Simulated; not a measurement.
A structure file:

```cif
data_structure
_symmetry_space_group_name_H-M 'P 1'
_symmetry_Int_Tables_number 1
_cell_length_a 3.0760
_cell_length_b 3.0760
_cell_length_c 30.2880
_cell_angle_alpha 90.000
_cell_angle_beta 90.000
_cell_angle_gamma 120.000
_cell_volume 248.18
loop_
_atom_site_label
_atom_site_type_symbol
_atom_site_fract_x
_atom_site_fract_y
_atom_site_fract_z
_atom_site_occupancy
Si1 Si 0.66667 0.33333 0.21796 1
Si2 Si 0.66667 0.33333 0.05129 1
Si3 Si 0.33333 0.66667 0.30129 1
Si4 Si 0.33333 0.66667 0.13463 1
C1 C 0.66667 0.33333 0.28213 1
C2 C 0.66667 0.33333 0.11546 1
C3 C 0.33333 0.66667 0.03213 1
C4 C 0.33333 0.66667 0.19879 1
Si5 Si 0.33333 0.66667 0.55129 1
Si6 Si 0.33333 0.66667 0.38463 1
Si7 Si 0.00000 0.00000 0.63463 1
Si8 Si 0.00000 0.00000 0.46796 1
C5 C 0.33333 0.66667 0.61546 1
C6 C 0.33333 0.66667 0.44879 1
C7 C 0.00000 0.00000 0.36546 1
C8 C 0.00000 0.00000 0.53213 1
Si9 Si 0.00000 0.00000 0.88463 1
Si10 Si 0.00000 0.00000 0.71796 1
Si11 Si 0.66667 0.33333 0.96796 1
Si12 Si 0.66667 0.33333 0.80129 1
C9 C 0.00000 0.00000 0.94879 1
C10 C 0.00000 0.00000 0.78213 1
C11 C 0.66667 0.33333 0.69879 1
C12 C 0.66667 0.33333 0.86546 1
```

**Before looking at a picture, describe the arrangement of atoms.**

Formula: SiC. The lattice is rhombohedral (trigonal R) and the space group R3m (No. 160). Cell content: 12 Si, 12 C, that is 12 formula units. The numbers of neighbours within bonding distance are Si 4 to 5 (mean 4.2) and C 3 to 4 (mean 3.8).

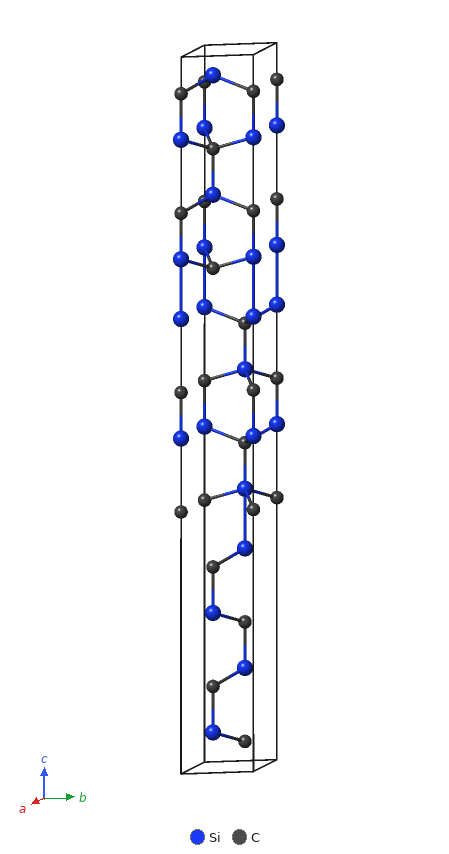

View slightly off an axis, drawn as a ball-and-stick model. The wireframe shows the conventional unit cell. Colours: silicon blue, carbon dark grey.

The initial geometry was a structure as deposited in the Crystallography Open Database. The cell was then strained or its atoms displaced on purpose. The program was used for an electronic-structure calculation on it.

At this level of theory the run's own cell isn't at rest (stretched, at -6 GPa and force components up to 1.0 eV/Å), so its distances can differ from those at equilibrium, the more so the softer the solid.

Time and hardware: the LDA single point behind this (8 atoms in its input) took 6.6 s of wall time on 2 threads of Intel Xeon Platinum 8488C (Sapphire Rapids), with a peak memory of 0.43 GiB. The command was `dft run input.yaml --threads 2 --pin off --max-ram 5120MiB --backend cpu --events-out ev --progress --plain --runs-dir out`. The host was shared, so the time is rough. The program was a development build.
